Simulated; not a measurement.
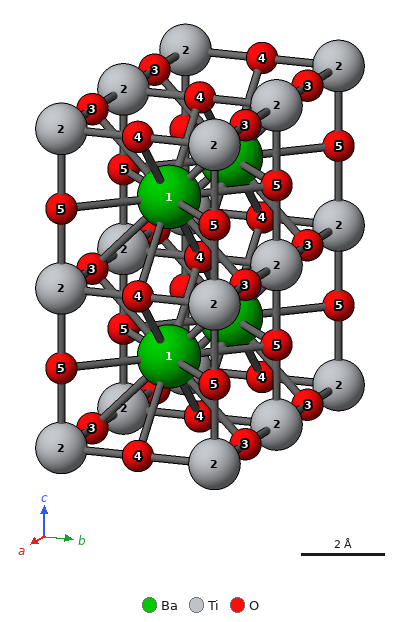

**Figure 1.** The input geometry (ball-and-stick view of the cell of the calculation, repeated 2 × 1 × 2, seen at an oblique angle; atoms are numbered from 1 in the order of the input).

Run report: BaTiO₃, band-structure calculation

The run: band-structure calculation of BaTiO₃ (Pm-3m, 5 atoms in the cell). Method and program: DFT r2SCAN, scalar-relativistic, plane waves, PAW, no spin polarisation.

The structure derives from an entry of the Crystallography Open Database. Figures and captions count atoms from 1; the log counts them from 0 in places.

Output
```
scf.n_extra_bands = 12 over 20 filled bands (N_el = 40.0): the run solves 32 bands
Engine: dft, x86_64-unknown-linux-gnu
Pseudopotentials: kind: paw
Pseudopotential: Ba, paw, valence charge 10, recommended cutoff 500 eV (meta_gga), Ba.paw
Pseudopotential: Ti, paw, valence charge 12, recommended cutoff 500 eV (meta_gga), Ti.paw
Pseudopotential: O, paw, valence charge 6, recommended cutoff 500 eV (meta_gga), O.paw
Functional definition: r2SCAN
  parameter k0 = 0.174
  parameter k1 = 0.065
  parameter a1 = 4.9479
  exchange = r2scan_x(k0 = k0, k1 = k1, a1 = a1)
  correlation = r2scan_c
Crystal: 5 atoms, lattice volume = 63.714 Å³
Basis set: ecut = 500 eV, 1647 PW (Γ), exchange–correlation on 120×120×120 points (64 copies of the dense FFT grid, shifted against one another)
Bands: 32, of which v1, the nominal top of the filled ones, is band 20 counted from 1 (19 counted from 0)
Symmetry: 48 space group operations
Space group: Pm-3m (ITA 221), of the structure as read, at distance tolerance 4.0e-5 Å
k-points: 35 of 512
Non-local potential: Ba, projectors of the file, l = 0: 3, l = 1: 2, l = 2: 2, l = 3: 2
Non-local potential: Ti, projectors of the file, l = 0: 3, l = 1: 2, l = 2: 3, l = 3: 1
Non-local potential: O, projectors of the file, l = 0: 2, l = 1: 2, l = 2: 1
PAW form: soft (Blöchl's): semilocal exchange-correlation on the pseudo side does not see the compensation charge
PAW frozen core: Ba, regenerated for the run's functional (the file was generated under x = pbe(κ = 0.804, μ = 0.2195149727645171), c = pbe(β = 0.06672455060314922))
PAW frozen core: Ti, regenerated for the run's functional (the file was generated under x = pbe(κ = 0.804, μ = 0.2195149727645171), c = pbe(β = 0.06672455060314922))
PAW frozen core: O, regenerated for the run's functional (the file was generated under x = pbe(κ = 0.804, μ = 0.2195149727645171), c = pbe(β = 0.06672455060314922))
PAW one-centre angular grid: Ba, 302 points (default); XC on 160 Gauss nodes
PAW one-centre angular grid: Ti, 590 points (default); XC on 160 Gauss nodes
PAW one-centre angular grid: O, 302 points (default); XC on 160 Gauss nodes
Initial density: superposition of atomic densities (neutral atoms: chi_scale 0, normalization atom), corrected by the library's trained network
Initial wavefunctions: pseudopotential atomic-orbital guess
Functional: x = r2scan, c = r2scan; τ floored in thin density (d = 2e-4 eV/Å³)
SCF iter   1: F=—  HF=-10183.695986 eV  |F-HF|=—  |Δ(HF+E_count)|=         —  Δρ=2.21e-2  dr2=3.89e-1  dr2_τ=2.45e-1  ethr=1.77e-3  ⟨swp⟩=6.7  Hψ=5947  notcnv=0  defer=22
preconditioner: auto → Resta (q_TF=auto, 2.525 Å⁻¹)  ε∞=3.8  [insulator: Δε(μ)=2.691 eV  Ē_g=15.818 eV  σ=0.020 eV  W_gap=1.00  n_scr=18 (ndim 8)  ℏωp=26.3 eV  f_vac=0.000  D(μ)=0.00/eV (n_scr^D=0)  ε∞_Penn≈3.8]
SCF iter   2: F=—  HF=-10183.806424 eV  |F-HF|=—  |Δ(HF+E_count)|=   1.10e-1  Δρ=1.31e-2  dr2=7.59e-2  dr2_τ=2.47e-2  ethr=9.72e-4  ⟨swp⟩=3.3  Hψ=2256  notcnv=0  defer=223
SCF iter   3: F=—  HF=-10183.794802 eV  |F-HF|=—  |Δ(HF+E_count)|=   1.16e-2  Δρ=3.73e-3  dr2=5.83e-3  dr2_τ=4.32e-4  ethr=1.90e-4  ⟨swp⟩=2.2  Hψ=1417  notcnv=0  defer=223
SCF iter   4: F=—  HF=-10183.794035 eV  |F-HF|=—  |Δ(HF+E_count)|=   7.67e-4  Δρ=1.53e-3  dr2=1.22e-3  dr2_τ=1.44e-4  ethr=1.46e-5  ⟨swp⟩=2.3  Hψ=1667  notcnv=0  defer=223
SCF iter   5: F=—  HF=-10183.793856 eV  |F-HF|=—  |Δ(HF+E_count)|=   1.79e-4  Δρ=2.98e-4  dr2=4.57e-5  dr2_τ=2.89e-6  ethr=3.06e-6  ⟨swp⟩=2.3  Hψ=1378  notcnv=0  defer=223
SCF iter   6: F=—  HF=-10183.793859 eV  |F-HF|=—  |Δ(HF+E_count)|=   2.91e-6  Δρ=6.44e-5  dr2=3.15e-6  dr2_τ=2.12e-7  ethr=1.14e-7  ⟨swp⟩=3.0  Hψ=1719  notcnv=0  defer=223
SCF iter   7: F=-10183.793859 eV  HF=-10183.793859 eV  |F-HF|=2.04e-9  |Δ(HF+E_count)|=   2.88e-7  Δρ=6.08e-6  dr2=1.90e-8  dr2_τ=5.60e-9  ethr=2.50e-10  ⟨swp⟩=13.1  Hψ=9100  notcnv=0
SCF 1 converged in 7 iterations: F = -10183.793859 eV  dr2 = 1.90e-8
  greatest PAW one-centre occupation: 0.999 electrons in one spin orbital (limit 2), on the Ti atom at site 1 (counted from 0), in its partial waves of l = 0
```

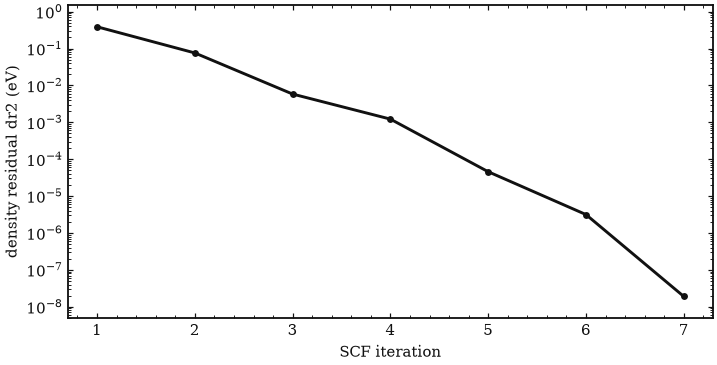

**Figure 2.** Convergence of the self-consistent field: density residual dr2 against the SCF iteration. The residual falls at every step.

```
NSCF: frozen V_eff on 86 k-points
NSCF: frozen V_eff on 84 k-points
SCF converged after 7 iterations
Free energy (F): -10183.793859 eV
Harris-Foulkes:  -10183.793859 eV  (|F-HF|=2.04e-9)
Internal energy: -10183.793859 eV  (E = F + TS)
E sigma→0 (E₀):  -10183.793859 eV
Fermi energy:    11.168431 eV
--- Per-component energies (eV) ---
  E_band       = -170.406229
  E_kinetic    = 974.010156
  E_local      = -2083.904998  (includes V_loc(G=0)·N_el)
  E_nonlocal   = 199.329345
  E_hartree    = 814.273462
  E_xc         = -475.516144
  E_vxc        = -604.449430  (∫ρ·V_xc dr)
  E_paw        = -6784.859892  (= ΣΔE_a)
  E_vpaw       = -320.654279  (= ΣTr[D̂ρ^β])
  E_aug_tail   = 0.002994  (compensation charges beyond the density's cutoff)
  E_vtau       = 36.715858  (kinetic-family band-sum trace: ∫τ·v_τ [+ j·A + Jᵃ·Aᵃ] dr)
  E_ewald      = -2826.849919
  E_core_change = -0.278864  (= ΣΔE_core)
  E_smearing   = -0.000000  (= −TS)
  E_closure    = -0.000000  (closes the sum)
  Σ components = -10183.793859   (vs F -10183.793859, Δ=0.00e0)
--- Forces (eV/Å), atoms counted from 1 ---
  atom   1  Ba     0.00000000    -0.00000000    -0.00000000
  atom   2  Ti    -0.00000000     0.00000000    -0.00000000
  atom   3  O     -0.00000000    -0.00000000     0.00000000
  atom   4  O      0.00000000     0.00000000    -0.00000000
  atom   5  O      0.00000000     0.00000000     0.00000000
  max |Σ_I F_I| component: 1.82e-29 eV/Å
--- Stress (GPa, compression-positive) ---
        0.000560      -0.000000       0.000000
       -0.000000       0.000560       0.000000
        0.000000       0.000000       0.000560
  P = ⅓ Tr σ = 0.0006 GPa (0.006 kbar)
--- Band table (eV; the first three rows and the last of 35) ---
  k-point 0: bands = ["-48.7520", "-23.8955", "-23.8955", "-23.8955", "-15.1977", "-7.7539", "-7.1297", "-7.1297", "0.0224", "0.0224", "0.0224", "7.7606", "7.7606", "7.7606", "8.9304", "8.9304", "8.9304", "9.9742", "9.9742", "9.9742", "12.2550", "12.2550", "12.2550", "14.3756", "14.3756", "15.8100", "15.8100", "18.5722", "19.4258", "19.4258", "19.4258", "22.1592"]
  k-point 1: bands = ["-48.7518", "-23.9041", "-23.8952", "-23.8952", "-15.1779", "-7.7625", "-7.1252", "-7.1132", "0.0478", "0.0478", "0.0828", "7.4946", "7.7197", "7.7197", "8.7708", "8.7708", "8.8071", "9.5839", "9.8599", "9.8599", "12.2724", "12.5573", "12.5573", "14.3766", "14.8232", "16.0915", "16.1118", "18.9472", "19.3807", "19.6018", "19.6018", "22.1523"]
  k-point 2: bands = ["-48.7515", "-23.9246", "-23.8944", "-23.8944", "-15.1296", "-7.8331", "-7.1144", "-7.0150", "0.1109", "0.1109", "0.2277", "6.8584", "7.5827", "7.5827", "8.4859", "8.4859", "8.5348", "8.8910", "9.6379", "9.6379", "12.3152", "13.1872", "13.1872", "14.3787", "15.6498", "16.7863", "16.9155", "19.2711", "19.9560", "20.0242", "20.0242", "22.1324"]
  k-point 34: bands = ["-48.7492", "-23.9475", "-23.9475", "-23.9475", "-14.9022", "-6.8679", "-6.8679", "-6.8679", "-0.7099", "-0.7099", "-0.7099", "5.5427", "6.1303", "6.1303", "7.7253", "7.7253", "7.7253", "10.0819", "10.0819", "10.0819", "14.6690", "14.6690", "14.6690", "17.6313", "17.6313", "17.6313", "18.3020", "18.3020", "21.1668", "21.1668", "21.7633", "21.7633"]
--- Löwdin populations: 5 sites ---
  site symbol       q [e]
     0     Ba      8.2160
     1     Ti     10.6841
     2      O      6.9194
     3      O      6.9194
     4      O      6.9194
  spilling = 0.008546 (of n_electrons = 40.000000)
--- Bader charges: 5 sites ---
  site symbol  charge [e]  shift [e]
     0     Ba      1.5732     0.0000
     1     Ti      2.3199     0.0024
     2      O     -1.2977     0.0008
     3      O     -1.2977     0.0008
     4      O     -1.2977     0.0008
  estimated error of the sums over rays = 4.8e-4 e
```

File bader_charges.tsv
```
# site	symbol	x_ang	y_ang	z_ang	partial_charge_e	electrons	volume_ang3	relative_density_drop	shared_charge_e	partial_wave_shift_e
# quadrature_error_electrons = 4.8e-4
0	Ba	1.9970	1.9970	1.9970	1.57325	54.42675	20.16	-	1.57325	0.00000
1	Ti	0.0000	0.0000	0.0000	2.31985	19.68015	6.99	-	2.31985	0.00243
2	O	1.9970	0.0000	0.0000	-1.29771	9.29771	12.19	-	-1.29771	0.00081
3	O	0.0000	1.9970	0.0000	-1.29769	9.29769	12.19	-	-1.29769	0.00081
4	O	0.0000	0.0000	1.9970	-1.29770	9.29770	12.19	-	-1.29770	0.00081
```

File populations.tsv
```
# site	symbol	l	j	q
# orbitals = lowdin
# n_electrons = 40.000000
# spilling = 0.008546
0	Ba	0_5S	-	1.924174
0	Ba	0_6S	-	0.340805
0	Ba	1_5P	-	5.951011
1	Ti	0_3S	-	1.907558
1	Ti	0_4S	-	0.488279
1	Ti	1_3P	-	5.987427
1	Ti	2_3D	-	2.300830
2	O	0_2S	-	1.801770
2	O	1_2P	-	5.117590
3	O	0_2S	-	1.801770
3	O	1_2P	-	5.117590
4	O	0_2S	-	1.801770
4	O	1_2P	-	5.117590
```

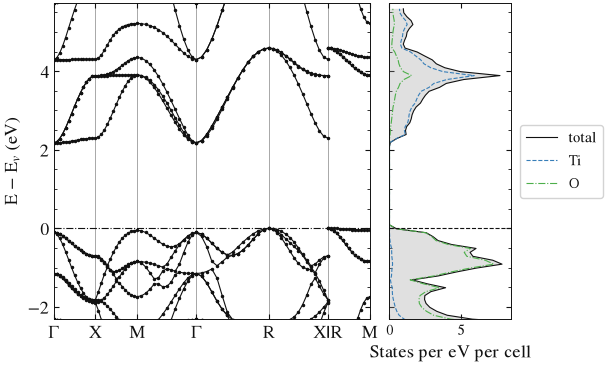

**Figure 3.** Band structure along Γ–X–M–Γ–R–X|R–M and density of states (projected on Löwdin-orthogonalised atomic shells), with energies from the valence-band top. There is a gap of 2.17 eV on this path, indirect, from R to Γ.

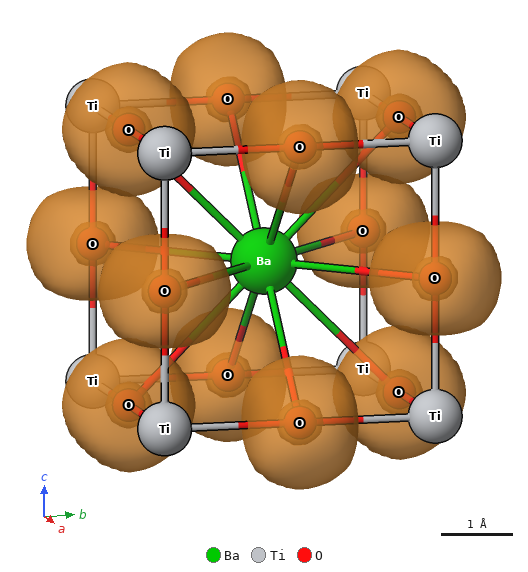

**Figure 4.** Isosurface of the ELF at 0.65 (orange), seen slightly off an axis. Only the valence region is drawn (cores and ρ < 0.01 e/Å³ removed). Sticks mark near contacts. The outline is the cell set on symmetry axes. Profiles from the grid: Ti–O (2.00 Å): the ELF is about 0.20 at the midpoint. The fields are those of the smooth PAW valence density.

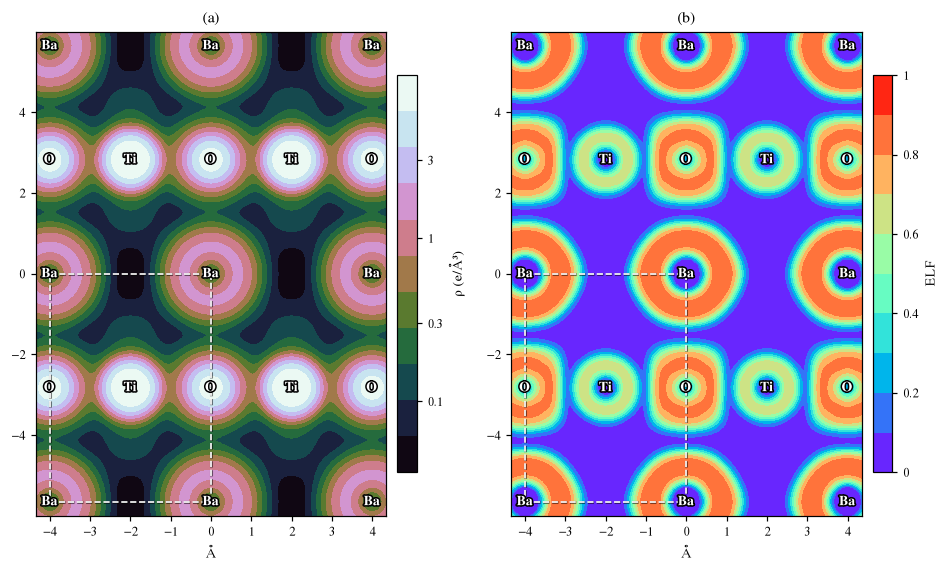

**Figure 5.** (a) valence electron density; (b) electron localisation function on the (110) plane of the conventional cell. Atoms in the plane: Ba, Ti and O. Ti–O (2.00 Å): ρ is about 0.63 e/Å³ halfway; the ELF is about 0.20 at the midpoint. Ba–O (2.82 Å): ρ is about 0.19 e/Å³ halfway; the ELF is about 0.10 at the midpoint, which marks ionic bonding with no shared pair. Away from the nuclei the density in this plane falls to 0.04 e/Å³ at its lowest. The strong features right at Ba and Ti lie inside the PAW spheres (semicore, d or f shells) and say nothing about bonding.

The run was set up as follows.

Input
```yaml
crystal:
  lattice:
    - [3.9940341987, 0.0, 0.0]
    - [0.0, 3.9940341987, 0.0]
    - [0.0, 0.0, 3.9940341987]
  atoms:
    - { symbol: Ba, position: [0.5, 0.5, 0.5] }
    - { symbol: Ti, position: [0.0, 0.0, 0.0] }
    - { symbol: O, position: [0.5, 0.0, 0.0] }
    - { symbol: O, position: [0.0, 0.5, 0.0] }
    - { symbol: O, position: [0.0, 0.0, 0.5] }
basis:
  ecutwfc: 500
kpoints:
  mp_grid: { grid: [8, 8, 8] }
  band_path:
    path:
      - [[0.0, 0.0, 0.0], [0.0, 0.5, 0.0], [0.5, 0.5, 0.0], [0.0, 0.0, 0.0], [0.5, 0.5, 0.5], [0.0, 0.5, 0.0]]
      - [[0.5, 0.5, 0.5], [0.5, 0.5, 0.0]]
    npoints: 14
hamiltonian:
  xc: r2scan
scf:
  occupations: { method: gaussian, width: 0.02 }
  n_extra_bands: 12
output:
  forces: true
  stress: true
  eigenvalues: true
  populations: true
  dos: { projected: true, de: 0.02, nscf_kmesh: { grid: [12, 12, 12] } }
  bader: true
  write_density: true
  write_potential: true
  elf: true
  volumetric_format: npy
```

Run as:
```bash
dft run input.yaml --threads 1 --pin off --max-ram 2560MiB --backend cpu --events-out ev --progress --plain --runs-dir out
```

Results in brief

- outcome: converged
- space group (tolerance 0.01 Å): Pm-3m (221)
- electrons treated: 40
- free energy: −10183.7939 eV
- Fermi energy: 11.168 eV
- gap on the k-point mesh: 2.17 eV
- gap on the band path: 2.17 eV
- pressure: 0.00 GPa
- largest force (length of the vector): under 0.001 eV/Å
- hardware: 1 thread of Intel Xeon (Granite Rapids), 192 GiB of memory available, shared host
- wall time: 34 s
- peak memory: 0.53 GiB
